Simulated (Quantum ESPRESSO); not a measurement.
## HgS: 7 runs along one coordinate

System: HgS (P3₂21, 6 atoms in the cell).
Method: Kohn-Sham DFT of a periodic cell, PBEsol, GBRV 1.5 PBEsol, no spin polarisation (Quantum ESPRESSO 7.5).

The 7 runs differ only in the geometry, by an even scaling of the cell at fixed fractional positions. The structure derives from an entry of the Crystallography Open Database.

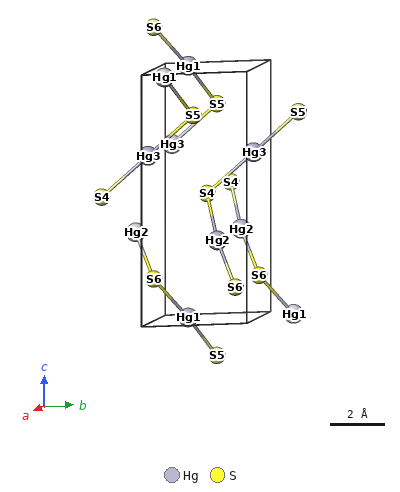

Figure 1. The structure of run 4 (ball-and-stick view of the cell of the calculation, seen slightly off an axis; neighbours outside the cell are drawn fainter; atoms are numbered from 1 in the order of the input).

### Input of run 4
```
&CONTROL
  calculation = 'scf'
  prefix = 'pwscf'
  outdir = './tmp'
  pseudo_dir = './pseudo'
  tstress = .true.
  disk_io = 'nowf'
/
&SYSTEM
  ibrav = 0
  nat = 6
  ntyp = 2
  ecutwfc = 45
  ecutrho = 360
  nbnd = 37
  occupations = 'smearing'
  smearing = 'fd'
  degauss = 0.00367493
/
&ELECTRONS
  conv_thr = 1.2d-09
  electron_maxstep = 120
  mixing_beta = 0.5
/
ATOMIC_SPECIES
Hg   200.5920 hg_pbesol_v1.uspp.F.UPF
S     32.0600 s_pbesol_v1.4.uspp.F.UPF
CELL_PARAMETERS angstrom
   4.1450000000    0.0000000000    0.0000000000
  -2.0725000000    3.5896752987    0.0000000000
   0.0000000000    0.0000000000    9.4960000000
ATOMIC_POSITIONS crystal
Hg     0.2802000000    0.2802000000    0.0000000000
Hg     0.0000000000    0.7198000000    0.3333333333
Hg     0.7198000000    0.0000000000    0.6666666667
S      0.5111000000    0.5111000000    0.5000000000
S      0.0000000000    0.4889000000    0.8333333333
S      0.4889000000    0.0000000000    0.1666666667
K_POINTS automatic
8 8 3 0 0 0
```

Command:
```bash
OMP_NUM_THREADS=1 mpirun -n 2 pw.x -nk 2 -in pw.in > pw.out
```

Run 6 differs from it as follows:
```diff
-   4.1450000000    0.0000000000    0.0000000000
-  -2.0725000000    3.5896752987    0.0000000000
-   0.0000000000    0.0000000000    9.4960000000
+   4.1995457288    0.0000000000    0.0000000000
+  -2.0997728644    3.6369132855    0.0000000000
+   0.0000000000    0.0000000000    9.6209616987
```

### Results, with one run withheld

```csv
run,volume per atom (Å³),"free energy per atom, from the lowest run given (meV)",pressure (GPa),gap on the mesh (eV)
1,22.136,26.11,5.59,1.55
2,22.607,12.44,3.73,1.48
3,23.078,3.93,2.08,1.42
4,23.549,0.00,0.62,1.36
5,24.020,0.13,−0.68,1.31
6,24.491,?,?,?
7,24.962,10.79,−2.86,1.21
```

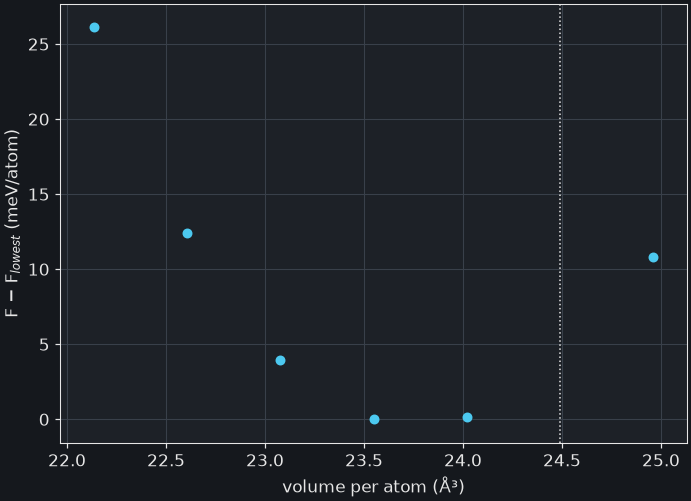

Figure 2. Free energy per atom of the runs given; the dotted line marks run 6.

Fit the runs given and predict run 6.

A cubic polynomial in V^(−2/3) (the Birch–Murnaghan form), fitted to the 6 runs given, misses them by under 0.01 meV per atom. With x = V^(−2/3) − 0.12237 Å⁻², it reads F = 1.056 + 2115.4 x + 7.6472e+05 x² + 3.2347e+06 x³ (meV per atom). At run 6 it gives 3.86 meV per atom, and the run itself gives 3.86. The slope of the fit gives a pressure −dF/dV of −1.83 GPa there, and the run prints −1.84 GPa. The fit has its minimum at 23.766 Å³ per atom, where V d²F/dV² gives 65.9 GPa. Cell shape and fractional positions are held, so this is the stiffness under even scaling; the relaxed bulk modulus wasn't computed and can be far lower in a crystal of layers, chains or molecules like this one. The gap on the mesh goes, without turning, from 1.55 eV in run 1 to 1.21 eV in run 7; run 6 has 1.25 eV. These are gaps of this functional on this mesh, which can miss the band edges; they aren't the measured gap.

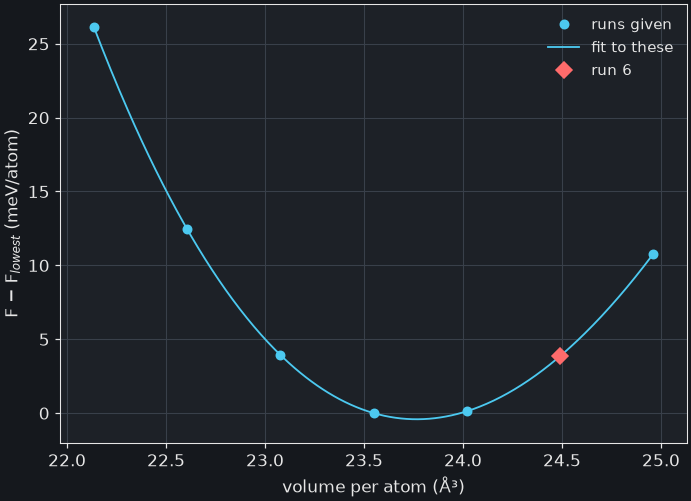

Figure 3. The fit and the withheld run.

### Some lines of the output (run 6)
```
[...]
     number of k points=    25  Fermi-Dirac smearing, width (Ry)=  0.0037
     total energy              =    -394.55570469 Ry
     total energy              =    -394.65911340 Ry
     total energy              =    -394.67321070 Ry
     total energy              =    -394.67375664 Ry
     total energy              =    -394.67384613 Ry
     total energy              =    -394.67385934 Ry
     total energy              =    -394.67385953 Ry
     total energy              =    -394.67385960 Ry
     the Fermi energy is     7.2012 ev
!    total energy              =    -394.67385960 Ry
     The total energy is F=E-TS. E is the sum of the following terms:
     Computing stress (Cartesian axis) and pressure
          total   stress  (Ry/bohr**3)                   (kbar)     P=      -18.37
```

Notes: Spin–orbit coupling is left out, which matters for Hg.

Run times: 7 timed runs behind this (PBEsol single point; inputs of 6 atoms) took 55 to 62 s of wall time each (median 57 s), on 2 MPI ranks of Intel Xeon Platinum 8488C (Sapphire Rapids). The hosts were shared with other jobs.
